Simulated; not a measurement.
# Run report: Zn$_{3}$WN$_{4}$, single-point calculation

The run: single-point calculation of Zn$_{3}$WN$_{4}$ (16 atoms in the cell). Method and program: DFT, PBE, plane waves, PAW (unnamed code).

The structure derives from a Materials Project entry. The run did not end well. Figures and captions count atoms from 1; the log counts them from 0 in places.

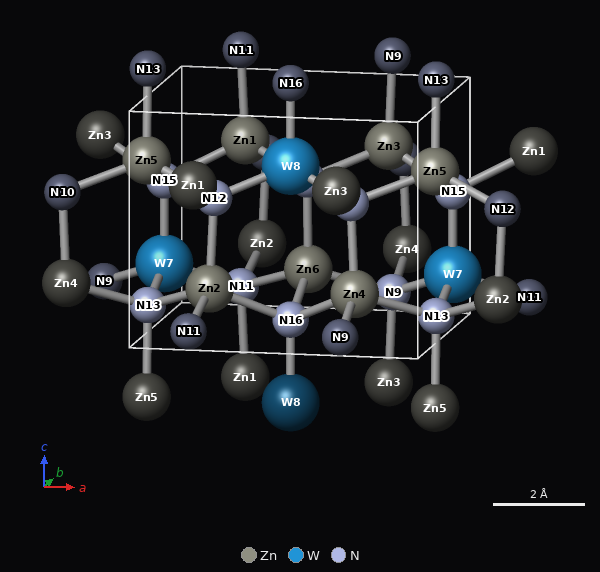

The structure (ball-and-stick view of the cell of the calculation, seen slightly off an axis; neighbours outside the cell are drawn fainter; atoms are numbered from 1 in the order of the input). Near neighbours in the crystal (not all of them lie inside the picture): Zn has 4 N at 2.02 to 2.07 Å; W has 4 N at 1.87 to 1.89 Å; N has 1 W at 1.87 to 1.89 Å and 3 Zn at 2.02 to 2.07 Å.

**What the run reported**

```json
{"quantity": "outcome", "value": "stopped at the time limit"}
{"quantity": "space group (tolerance 0.01 Å)", "value": "Pmn2₁ (31)"}
{"quantity": "hardware", "value": "1 thread of Arm Neoverse V1, 24 GiB of memory available, shared host"}
{"quantity": "wall time", "value": "2.6 min"}
{"quantity": "peak memory", "value": "2 GiB"}
```

Settings chosen away from the usual ones: hamiltonian.pseudopotentials = {"kind": "paw", "source": "jth"}, scf.occupations.method = "fermi_dirac", scf.occupations.width = 0.3. The run was cut off by its time limit, so the output is incomplete. Notes on the run: the field gradients leave out spin–orbit coupling.

**Input**
```yaml
crystal:
  lattice:
    - [6.52296927, 0.0, 0.0]
    - [0.0, 5.64332032, 0.0]
    - [0.0, 0.0, 5.32210519]
  atoms:
    - { symbol: Zn, position: [0.25140535, 0.8324648, 0.73070163] }
    - { symbol: Zn, position: [0.24859465, 0.1675352, 0.23070163] }
    - { symbol: Zn, position: [0.74859465, 0.8324648, 0.73070163] }
    - { symbol: Zn, position: [0.75140535, 0.1675352, 0.23070163] }
    - { symbol: Zn, position: [0.0, 0.3332292, 0.72970907] }
    - { symbol: Zn, position: [0.5, 0.6667708, 0.22970907] }
    - { symbol: W, position: [0.0, 0.6702042, 0.22928573] }
    - { symbol: W, position: [0.5, 0.3297958, 0.72928573] }
    - { symbol: "N", position: [0.76290229, 0.82682105, 0.11319528] }
    - { symbol: "N", position: [0.73709771, 0.17317895, 0.61319528] }
    - { symbol: "N", position: [0.23709771, 0.82682105, 0.11319528] }
    - { symbol: "N", position: [0.26290229, 0.17317895, 0.61319528] }
    - { symbol: "N", position: [0.0, 0.35649686, 0.11271362] }
    - { symbol: "N", position: [0.5, 0.64350314, 0.61271362] }
    - { symbol: "N", position: [0.0, 0.67108122, 0.57975875] }
    - { symbol: "N", position: [0.5, 0.32891878, 0.07975875] }
kpoints:
  mp_grid: { grid: [5, 5, 5] }
scf:
  occupations: { method: fermi_dirac, width: 0.3 }
hamiltonian:
  xc: pbe
  pseudopotentials: { kind: paw, source: jth }
output:
  forces: true
  stress: true
  populations: true
  efg:
    quadrupole_moments_barn: { Zn: 0.122, "N": 0.02044 }
    contact_densities: true
```

Launched with:
```bash
dft run input.yaml --threads 1 --pin off --max-ram 2560MiB --backend cpu --events-out ev --progress --plain --runs-dir out
```

**Log**
```
Warning: [file] the checks of this Zn dataset prove no rule for summing its radial tables, as where they were carried onto another mesh than they were made on, and Gregory's rule is taken, under which a leading mesh point left out moves its sums only by what lay on the interval it spanned. That does not make them correct, and they differ from Quantum ESPRESSO's on this file; a re-export a fraction of a mesh step off can move them. hamiltonian.pseudopotentials.radial_quadrature: simpson_from_first_knot sums it by `pw.x`'s rule; on a PAW file no value gives `pw.x`'s numbers. What more to know: hamiltonian.pseudopotentials.radial_quadrature, in the input reference
Warning: [file] the checks of this W dataset prove no rule for summing its radial tables, as where they were carried onto another mesh than they were made on, and Gregory's rule is taken, under which a leading mesh point left out moves its sums only by what lay on the interval it spanned. That does not make them correct, and they differ from Quantum ESPRESSO's on this file; a re-export a fraction of a mesh step off can move them. hamiltonian.pseudopotentials.radial_quadrature: simpson_from_first_knot sums it by `pw.x`'s rule; on a PAW file no value gives `pw.x`'s numbers. What more to know: hamiltonian.pseudopotentials.radial_quadrature, in the input reference
Warning: [file] the checks of this N dataset prove no rule for summing its radial tables, as where they were carried onto another mesh than they were made on, and Gregory's rule is taken, under which a leading mesh point left out moves its sums only by what lay on the interval it spanned. That does not make them correct, and they differ from Quantum ESPRESSO's on this file; a re-export a fraction of a mesh step off can move them. hamiltonian.pseudopotentials.radial_quadrature: simpson_from_first_knot sums it by `pw.x`'s rule; on a PAW file no value gives `pw.x`'s numbers. What more to know: hamiltonian.pseudopotentials.radial_quadrature, in the input reference
Zn: the atomic-orbital manifold (DFT+U, Löwdin projections, local orbitals and cRPA, Wannier's trial orbitals, embedding regions) does not hold these wavefunctions of the record as the file stores them: 0S (norm 16.808163, read as unbound), 0P (norm 5.918536, read as unbound), 0P (norm 32.985980, read as unbound), 0D (norm 7.467093, read as unbound). `pw.x` and `projwfc.x` take every wave of occupation 0 or more as stored, so that on this file their populations and their +U numbers under `ortho-atomic` are of another manifold. Why a wave is left out or made orthogonal, and what still reads it as stored: hamiltonian.pseudopotentials.exclude_wavefunctions, in the input reference
band count auto-derived: 91 (N_el = 140.0; filled up to band 70; 86 by the electrons, moments and atoms)
W: output.efg is read without spin–orbit coupling, which moves field gradients at and beside such atoms by some per cent and up to a factor of two; PAW files take it under magnetization.noncollinear and magnetization.spin_orbit
Engine: dft, aarch64-unknown-linux-gnu
Pseudopotentials: kind: paw
Pseudopotential: Zn, paw, valence charge 12, recommended cutoff 1080 eV (normal), Zn.paw
Pseudopotential: W, paw, valence charge 14, recommended cutoff 1290 eV (normal), W.paw
Pseudopotential: N, paw, valence charge 5, recommended cutoff 1320 eV (normal), N.paw
Functional definition: PBE
  parameter kappa = 0.804
  parameter beta = 0.06672455060314922
  exchange = pbe_x(kappa = kappa, mu = beta*pi^2/3)
  correlation = pbe_c(beta = beta)
Crystal: 16 atoms, lattice volume = 195.913 Å³
Basis set: ecut = 1320 eV, 21257 PW (Γ), exchange–correlation on 192×180×160 points (8 copies of the dense FFT grid, shifted against one another)
Bands: 91, of which v1, the nominal top of the filled ones, is band 70 counted from 1 (69 counted from 0)
Symmetry: 4 space group operations
Space group: Pmn21 (ITA 31), of the structure as read, at distance tolerance 5.8e-5 Å
k-points: 27 of 125 (time reversal used)
Non-local potential: Zn, projectors of the file, l = 0: 2, l = 1: 2, l = 2: 2
Non-local potential: W, projectors of the file, l = 0: 2, l = 1: 2, l = 2: 2
Non-local potential: N, projectors of the file, l = 0: 2, l = 1: 2
PAW form: soft (Blöchl's): semilocal exchange-correlation on the pseudo side does not see the compensation charge
PAW one-centre angular grid: Zn, 590 points (default); XC on 64 Gauss nodes
PAW one-centre angular grid: W, 590 points (default); XC on 131 of its mesh's 977 points in the sphere
PAW one-centre angular grid: N, 110 points (default); XC on 64 Gauss nodes
Initial density: superposition of atomic densities (chi_scale 0.1, normalization cell, long waves kept (reshape's long-wave potential 0.07 eV rms))
Initial wavefunctions: pseudopotential atomic-orbital guess
Functional: x = pbe(κ = 0.804, μ = 0.2195149727645171), c = pbe(β = 0.06672455060314922)
SCF iter   1: F=—  HF=-43678.465558 eV  |F-HF|=—  |Δ(HF+E_count)|=         —  Δρ=1.26e-1  dr2=4.56e1  ethr=3.10e-3  ⟨swp⟩=9.8  Hψ=14921  notcnv=0
preconditioner: auto → Resta (q_TF=auto, 2.580 Å⁻¹)  ε∞=6.6  [insulator: Δε(μ)=3.357 eV  Ē_g=12.455 eV  σ=0.300 eV  W_gap=0.98  n_scr=60 (ndim 8)  ℏωp=29.5 eV  f_vac=0.000  D(μ)=0.01/eV (n_scr^D=0)  ε∞_Penn≈6.6]
SCF iter   2: F=—  HF=-43668.515932 eV  |F-HF|=—  |Δ(HF+E_count)|=    9.95e0  Δρ=3.82e-2  dr2=1.30e0  ethr=3.10e-3  ⟨swp⟩=4.0  Hψ=6285  notcnv=0
SCF iter   3: F=—  HF=-43668.346298 eV  |F-HF|=—  |Δ(HF+E_count)|=   1.70e-1  Δρ=2.14e-2  dr2=5.54e-1  ethr=9.31e-4  ⟨swp⟩=2.9  Hψ=4263  notcnv=0
```
